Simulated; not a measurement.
System: CaSe, space group Fm-3m (No. 225).

Starting cell:
```
Se Ca
1.0
     0.00000    2.95600    2.95600
     2.95600    0.00000    2.95600
     2.95600    2.95600    0.00000
Se Ca
1 1
Direct
  0.50000 0.50000 0.50000
  0.00000 0.00000 0.00000
```

Calculation: plane-wave DFT, no spin polarisation; energies at scaled volumes of the given cell, shape and fractions fixed, counted from the fit's minimum, third-order Birch-Murnaghan fit. Level: r2SCAN.

- k mesh: 8×8×8
- occupations: Fermi–Dirac
- smearing width: 0.05 eV
- potentials: built-in PAW
- wave cutoff: 500 eV
- density cutoff: 2000 eV

What does the calculation give for the energy and pressure against volume? The volume takes the values 24.28, 24.80, 25.31, 25.83, 26.35, 26.86, 27.38 Å³/atom.

A third-order Birch–Murnaghan fit gives V0 = 26.13 Å³/atom, B0 = 52 GPa and B′ = 4.1. The energy is 24.00 meV/atom at volume 24.28 Å³/atom and 8.99 meV/atom at 27.38 Å³/atom; the lowest computed point is at volume 26.35 Å³/atom (0.29 meV/atom), in a single well. The pressure falls from 4.43 GPa at volume 24.28 Å³/atom to −2.21 GPa at 27.38 Å³/atom, and changes sign near 26.13 Å³/atom.

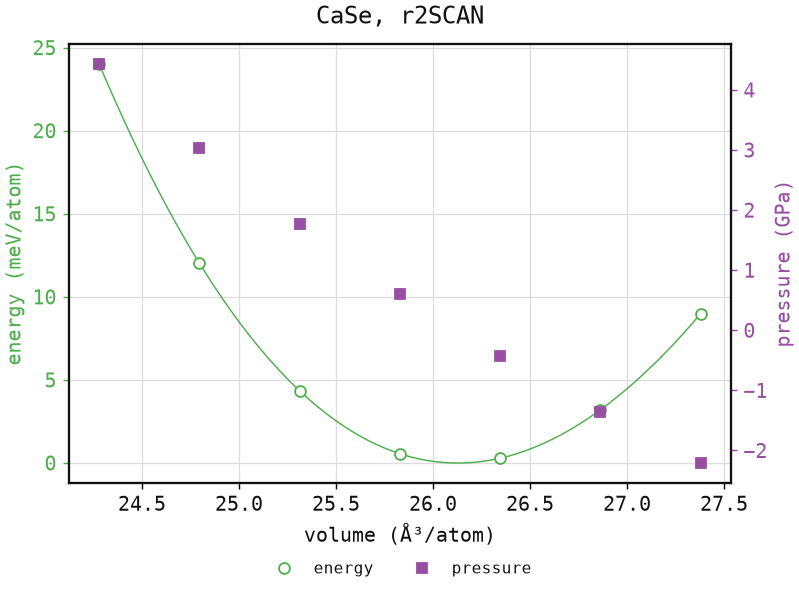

Time and hardware: the r2SCAN equation of state behind this (2 atoms in its input) needed 11 s on 2 threads of Intel Xeon 6975P-C (Granite Rapids). The host was shared with other jobs. The program was a development build.
